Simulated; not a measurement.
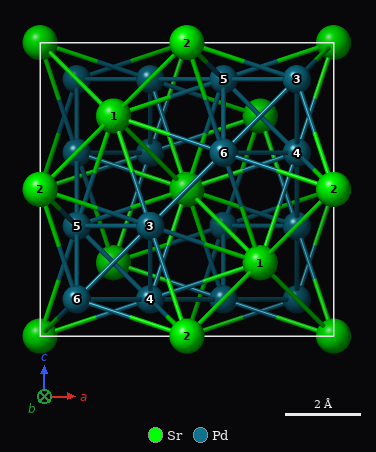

Solid SrPd₂ (set up in Fd-3m), before the relaxation. A ball-and-stick model of the conventional cell (4 times the calculation's cell), seen along the b axis. Lengths and directions refer to the drawn axes.

All numbers below come from an electronic-structure code, DFT PBE, scalar-relativistic, plane waves, PAW.

The input:
```yaml
crystal:
  lattice:
    - [0.0, 3.93562484, 3.93562484]
    - [3.93562484, 0.0, 3.93562484]
    - [3.93562484, 3.93562484, 0.0]
  atoms:
    - { symbol: Sr, position: [0.75, 0.75, 0.75] }
    - { symbol: Sr, position: [0.5, 0.5, 0.5] }
    - { symbol: Pd, position: [0.125, 0.625, 0.125] }
    - { symbol: Pd, position: [0.125, 0.125, 0.625] }
    - { symbol: Pd, position: [0.625, 0.125, 0.125] }
    - { symbol: Pd, position: [0.125, 0.125, 0.125] }
basis:
  ecutwfc: 420
kpoints:
  mp_grid: { grid: [8, 8, 8] }
hamiltonian:
  xc: pbe
scf:
  occupations: { method: gaussian, width: 0.1 }
output:
  forces: true
  stress: true
  eigenvalues: true
relax:
  adjacent_minimum: "off"
  f_tol: 0.01
  max_steps: 80
  cell: { stress_tol: 0.05 }
```

Command:
```bash
dft run input.yaml --threads 1 --pin off --max-ram 2048MiB --backend cpu --events-out ev --progress --plain --runs-dir out
```

> Predict the outcome.

The energy falls by 2.7 meV per atom in 3 accepted moves (4 points after the start). All forces vanish by symmetry, so only the cell relaxes. The pressure goes from 1.92 to −0.01 GPa. The SCF was repeated once at an unchanged geometry on a basis and grid sized afresh for the cell, which shifted the energy by 0.1 meV per atom at most. The atoms keep their places relative to the cell (all moves are under 0.005 Å). Cell: a = b = c 7.871 → 7.931 Å (+0.8 %). Volume +2.3 %. Among the contacts that change: Sr1–Sr2 3.408 → 3.434 Å, Sr1–Pd3 3.263 → 3.288 Å, Pd3–Pd4 2.783 → 2.804 Å. The space group stays Fd-3m (No. 227).

The PBE cell relaxation behind this (6 atoms in its input) took 29 s (wall time) on one thread of Intel Xeon 6975P-C (Granite Rapids), with a peak memory of 0.54 GiB. The host was shared, so the time is rough. The program was a development build.
